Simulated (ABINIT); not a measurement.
# Ta: band-structure run (part 1 of 3)

Ta (Im-3m, 1 atom in the cell), computed with Kohn-Sham DFT of a periodic cell, TB-mBJ, JTH PAW LDA v2.0, no spin polarisation (ABINIT 10.8.3).

The structure derives from an entry of the Crystallography Open Database.

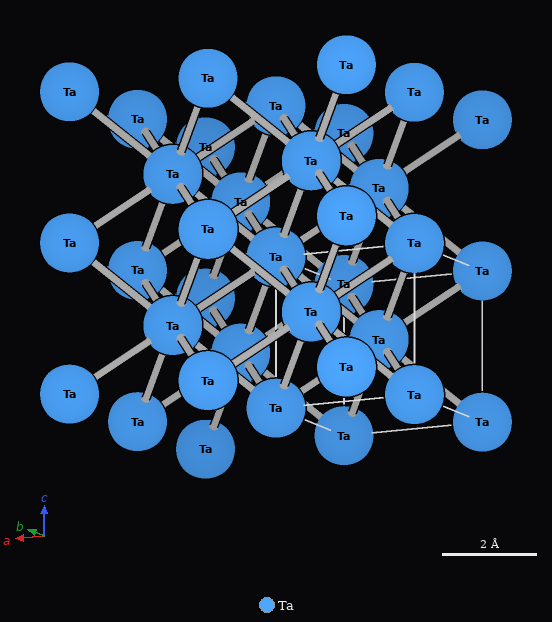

*The structure (ball-and-stick view of the cell 2 times as large as that of the calculation, set on its symmetry axes, repeated 2 × 2 × 2, seen at an oblique angle).*

Near neighbours in the crystal (not all of them lie inside the picture): Ta has 8 Ta at 2.86 Å.

### Key numbers

| quantity | value |
| --- | --- |
| outcome | converged |
| space group (tolerance 0.01 Å) | Im-3m (229) |
| electrons treated | 13 |
| Fermi energy | 1.401 eV |
| gap on the k-point mesh | none (metallic) |
| hardware | 1 thread of Arm Neoverse V1, 24 GiB of memory available, shared host |

### Remarks

Spin–orbit coupling is left out, which matters for Ta.

### Input file
```
# Datasets: ground state, then fixed potential
ndtset 2

# Pseudopotentials
pp_dirpath "./"
pseudos "Ta.LDA_PW-JTH.xml"

# Structure
acell 2.8601008575 2.8601008575 2.8601008575 Angstrom
rprim
    -0.5773502692     0.5773502692     0.5773502692
     0.5773502692    -0.5773502692     0.5773502692
     0.5773502692     0.5773502692    -0.5773502692
ntypat 1
znucl 73
natom 1
typat 1
xcart
     0.0000000000     0.0000000000     0.0000000000 Angstrom

# Plane-wave basis
ecut 18.0
pawecutdg 36.0

# Exchange and correlation
ixc -208012
usekden 1
pawxcdev 0

# Bands and occupations
occopt 3
tsmear 0.05 eV

# SCF cycle
nstep 100
diemix 0.3
optforces 0
optstress 0

# Output
iomode 3
prtwf 0
prteig 0
prtebands 0
enunit 1
prtden1 1
prtkden1 1
prtvha1 1
prtvclmb1 1
prtpot1 1

# Dataset 1
kptopt1 1
ngkpt1 11 11 11
nshiftk1 1
shiftk1 0.0 0.0 0.0
nband1 11
tolvrs1 1.0e-7

# Dataset 2: bands along G-H-N-G-P-H
iscf2 -2
getden2 1
getkden2 1
nband2 15
nbdbuf2 2
tolwfr2 1.0e-12
kptopt2 -5
ndivsm2 6
prteig2 1
kptbounds2
     0.0000000000     0.0000000000     0.0000000000
     0.5000000000    -0.5000000000     0.5000000000
     0.0000000000     0.0000000000     0.5000000000
     0.0000000000     0.0000000000     0.0000000000
     0.2500000000     0.2500000000     0.2500000000
     0.5000000000    -0.5000000000     0.5000000000
```

Command:
```bash
abinit run.abi > log 2>&1
```

### Output
```
.Version 10.8.3 of ABINIT
 DATASET    1 : space group Im -3 m (#229); Bravais cI (body-center cubic)
================================================================================
 Values of the parameters that define the memory need for DATASET  1.
     intxc =       0    ionmov =       0      iscf =       7    lmnmax =      18
     lnmax =       6     mgfft =      24  mpssoang =       3    mqgrid =    3001
     natom =       1  nloc_mem =       2    nspden =       1   nspinor =       1
    nsppol =       1      nsym =      48    n1xccc =       1    ntypat =       1
    occopt =       3   xclevel =       2
       mpw =         453          nfft =       13824          nkpt =          56
 PAW method is used; the additional fine FFT grid is defined by:
   mgfftf=        30    nfftf =     27000
================================================================================
================================================================================

 DATASET    2 : space group Im -3 m (#229); Bravais cI (body-center cubic)
================================================================================
 Values of the parameters that define the memory need for DATASET  2.
     intxc =       0    ionmov =       0      iscf =      -2    lmnmax =      18
     lnmax =       6     mgfft =      24  mpssoang =       3    mqgrid =    3001
     natom =       1  nloc_mem =       2    nspden =       1   nspinor =       1
    nsppol =       1      nsym =      48    n1xccc =       1    ntypat =       1
    occopt =       3   xclevel =       2
       mpw =         466          nfft =       13824          nkpt =          35
 PAW method is used; the additional fine FFT grid is defined by:
   mgfftf=        30    nfftf =     27000
================================================================================
================================================================================

--------------------------------------------------------------------------------
------------- Echo of variables that govern the present computation ------------
--------------------------------------------------------------------------------
 -outvars: echo values of preprocessed input variables --------
            acell      5.4048073131E+00  5.4048073131E+00  5.4048073131E+00 Bohr
              amu      1.80947900E+02
           diemix      3.00000000E-01
             ecut      1.80000000E+01 Hartree
           enunit           1
           getden1          0
           getden2          1
          getkden1          0
          getkden2          1
             iscf1          7
             iscf2         -2
                       outvar_i_n : Printing only first  50 k-points.
              ixc     -208012
           jdtset        1    2
                       outvar_i_n : Printing only first  50 k-points.
           kptopt1          1
           kptopt2         -5
         kptrlatt       11    0    0      0   11    0      0    0   11
          kptrlen1     5.94528804E+01
          kptrlen2     3.00000000E+01
            natom           1
            nband1         11
            nband2         15
           nbdbuf1          0
           nbdbuf2          2
           ndtset           2
           ndivsm1          0
           ndivsm2          6
            ngfft          24      24      24
          ngfftdg          30      30      30
             nkpt1         56
             nkpt2         35
            nstep         100
             nsym          48
           ntypat           1
                       prtocc : prtvol=0, do not print more k-points.
           occopt           3
        optforces           0
        optstress           0
        pawecutdg      3.60000000E+01 Hartree
         pawxcdev           0
        prtebands           0
           prteig1          0
           prteig2          1
          prtkden           1
           prtpot1          1
           prtpot2          0
         prtvclmb1          1
         prtvclmb2          0
           prtvha1          1
           prtvha2          0
            prtwf           0
            rprim     -5.7735026920E-01  5.7735026920E-01  5.7735026920E-01
                       5.7735026920E-01 -5.7735026920E-01  5.7735026920E-01
                       5.7735026920E-01  5.7735026920E-01 -5.7735026920E-01
           shiftk1     0.00000000E+00  0.00000000E+00  0.00000000E+00
           shiftk2     5.00000000E-01  5.00000000E-01  5.00000000E-01
          spgroup         229
           tolvrs1     1.00000000E-07
           tolvrs2     0.00000000E+00
           tolwfr1     0.00000000E+00
           tolwfr2     1.00000000E-12
           tsmear      1.83746611E-03 Hartree
            typat      1
          usekden           1
           useylm           1
                       outvars : Printing only first  50 k-points.
            znucl       73.00000

================================================================================

 chkinp: Checking input parameters for consistency, jdtset=   1.

 chkinp: Checking input parameters for consistency, jdtset=   2.

================================================================================
== DATASET  1 ==================================================================

--- !DatasetInfo
iteration_state: {dtset: 1, }
dimensions: {natom: 1, nkpt: 56, mband: 11, nsppol: 1, nspinor: 1, nspden: 1, mpw: 453, }
cutoff_energies: {ecut:  18.0, pawecutdg:  36.0, }
electrons: {nelect:   1.30000000E+01, charge:   0.00000000E+00, occopt:   3.00000000E+00, tsmear:   1.83746611E-03, }
meta: {optdriver: 0, ionmov: 0, optcell: 0, iscf: 7, paral_kgb: 0, }
...

 Real(R)+Recip(G) space primitive vectors, cartesian coordinates (Bohr,Bohr^-1):
 R(1)= -3.1204670  3.1204670  3.1204670  G(1)=  0.0000000  0.1602324  0.1602324
 R(2)=  3.1204670 -3.1204670  3.1204670  G(2)=  0.1602324  0.0000000  0.1602324
 R(3)=  3.1204670  3.1204670 -3.1204670  G(3)=  0.1602324  0.1602324  0.0000000
 Unit cell volume ucvol=  1.2153987E+02 bohr^3
 Angles (23,13,12)=  1.09471221E+02  1.09471221E+02  1.09471221E+02 degrees

 Coarse grid specifications (used for wave-functions):

 getcut: wavevector=  0.0000  0.0000  0.0000  ngfft=  24  24  24
         ecut(hartree)=     18.000   => boxcut(ratio)=   2.32504

 getcut : COMMENT -
  Note that boxcut > 2.2 ; recall that boxcut=Gcut(box)/Gcut(sphere) = 2
  is sufficient for exact treatment of convolution.
  Such a large boxcut is a waste : you could raise ecut
  e.g. ecut=   24.326062 Hartrees makes boxcut=2

 Fine grid specifications (used for densities):

 getcut: wavevector=  0.0000  0.0000  0.0000  ngfft=  30  30  30
         ecut(hartree)=     36.000   => boxcut(ratio)=   2.05506

--- Pseudopotential description ------------------------------------------------
- pspini: atom type   1  psp file is ./Ta.LDA_PW-JTH.xml
 Pseudopotential format is: paw10
 basis_size (lnmax)=  6 (lmn_size= 18), orbitals=   0   0   1   1   2   2
 Spheres core radius: rc_sph= 2.41973345
 Shapefunction is SIN type: shapef(r)=[sin(pi*r/rshp)/(pi*r/rshp)]**2
 Radius for shape functions =  2.11065461
 Compensation charge density is not taken into account in XC energy/potential

   9.83661184E+02                                ecore*ucvol(ha*bohr**3)
--------------------------------------------------------------------------------

================================================================================

--- !BeginCycle
iteration_state: {dtset: 1, }
solver: {iscf: 7, nstep: 100, nline: 4, wfoptalg: 10, }
tolerances: {tolvrs: 1.00E-07, }
...

     iter   Etot(hartree)      deltaE(h)  residm     vres2
 ETOT  1  -47.991637539195    -4.799E+01 1.145E+01 1.015E+03
 ETOT  2  -49.269578776363    -1.278E+00 1.651E-01 4.197E+02
 ETOT  3  -48.996078530229     2.735E-01 9.347E-02 7.684E+00
 ETOT  4  -48.951497513211     4.458E-02 3.060E-02 5.732E+00
 ETOT  5  -49.021613294981    -7.012E-02 5.243E-03 9.208E+00
 ETOT  6  -48.980173916722     4.144E-02 2.439E-03 5.503E-01
 ETOT  7  -48.970671921907     9.502E-03 8.510E-03 2.323E-01
 ETOT  8  -48.975485516730    -4.814E-03 3.489E-04 1.300E-01
 ETOT  9  -48.975361232191     1.243E-04 8.083E-04 7.508E-02
 ETOT 10  -48.973409603225     1.952E-03 6.285E-05 2.434E-02
 ETOT 11  -48.973181773181     2.278E-04 2.484E-04 1.196E-02
 ETOT 12  -48.973596831516    -4.151E-04 3.402E-05 5.848E-03
 ETOT 13  -48.973290570215     3.063E-04 4.750E-05 2.855E-03
 ETOT 14  -48.973305795126    -1.522E-05 1.693E-05 1.409E-03
 ETOT 15  -48.973395353961    -8.956E-05 3.693E-05 7.122E-04
 ETOT 16  -48.973479861994    -8.451E-05 1.588E-05 3.822E-04
 ETOT 17  -48.973392518640     8.734E-05 3.442E-05 1.626E-04
 ETOT 18  -48.973405086072    -1.257E-05 1.481E-05 8.001E-05
 ETOT 19  -48.973387212008     1.787E-05 3.158E-05 3.919E-05
 ETOT 20  -48.973391263881    -4.052E-06 1.358E-05 1.893E-05
 ETOT 21  -48.973388356911     2.907E-06 2.877E-05 9.289E-06
 ETOT 22  -48.973391853276    -3.496E-06 1.240E-05 4.581E-06
 ETOT 23  -48.973384878446     6.975E-06 2.667E-05 2.310E-06
 ETOT 24  -48.973390093864    -5.215E-06 1.138E-05 1.114E-06
 ETOT 25  -48.973389290998     8.029E-07 2.456E-05 5.590E-07
 ETOT 26  -48.973389967160    -6.762E-07 1.029E-05 2.718E-07
 ETOT 27  -48.973388804487     1.163E-06 2.184E-05 1.327E-07
 ETOT 28  -48.973389225437    -4.210E-07 8.900E-06 6.462E-08

 At SCF step   28       vres2   =  6.46E-08 < tolvrs=  1.00E-07 =>converged.

Result for kinetic energy density :

--------------------------------------------------------------------------------
 Total kinetic energy density [Ha/Bohr^3]
)     Maximum=    1.7225E-01  at reduced coord.    0.8667    0.8667    0.9667
)     Minimum=    9.6953E-03  at reduced coord.    0.7333    0.5000    0.2333
   Integrated=    6.0422E+00
--------------------------------------------------------------------------------

--- !ResultsGS
iteration_state: {dtset: 1, }
comment   : Summary of ground state results
lattice_vectors:
- [ -3.1204670,   3.1204670,   3.1204670, ]
- [  3.1204670,  -3.1204670,   3.1204670, ]
- [  3.1204670,   3.1204670,  -3.1204670, ]
lattice_lengths: [   5.40481,    5.40481,    5.40481, ]
lattice_angles: [109.471, 109.471, 109.471, ] # degrees, (23, 13, 12)
lattice_volume:   1.2153987E+02
convergence: {deltae: -4.210E-07, res2:  6.462E-08, residm:  8.900E-06, diffor:  0.000E+00, }
etotal    :  -4.89733892E+01
entropy   :   0.00000000E+00
fermie    :   5.14767161E-02
cartesian_stress_tensor: null
pressure_GPa: null
xred      :
- [  0.0000E+00,   0.0000E+00,   0.0000E+00, Ta]
cartesian_forces: null
force_length_stats: {min: null, max: null, mean: null, }
...

 Integrated electronic density in atomic spheres:
 ------------------------------------------------
 Atom  Sphere_radius  Integrated_density
    1        2.41973         10.66904617

================================================================================

 ----iterations are completed or convergence reached----

 Mean square residual over all n,k,spin=   14.712E-09; max=  88.999E-07
 reduced coordinates (array xred) for    1 atoms
       0.000000000000      0.000000000000      0.000000000000
 rms dE/dt=  0.0000E+00; max dE/dt=  0.0000E+00; dE/dt below (all hartree)
    1       0.000000000000      0.000000000000      0.000000000000

 cartesian coordinates (angstrom) at end:
    1      0.00000000000000     0.00000000000000     0.00000000000000
 length scales=  5.404807313149  5.404807313149  5.404807313149 bohr
              =  2.860100857500  2.860100857500  2.860100857500 angstroms
 Fermi (or HOMO) energy (eV) =   1.40075   Average Vxc (eV)= -10.26396
 Eigenvalues (   eV  ) for nkpt=  56  k points:
 kpt#   1, nband= 11, wtk=  0.00075, kpt=  0.0000  0.0000  0.0000 (reduced coord)
 -65.59595  -31.63454  -31.63454  -31.63454   -6.41067    2.13250    2.13250    2.13250
   5.38862    5.38862   16.76952
 prteigrs : prtvol=0 or 1, do not print more k-points.
```
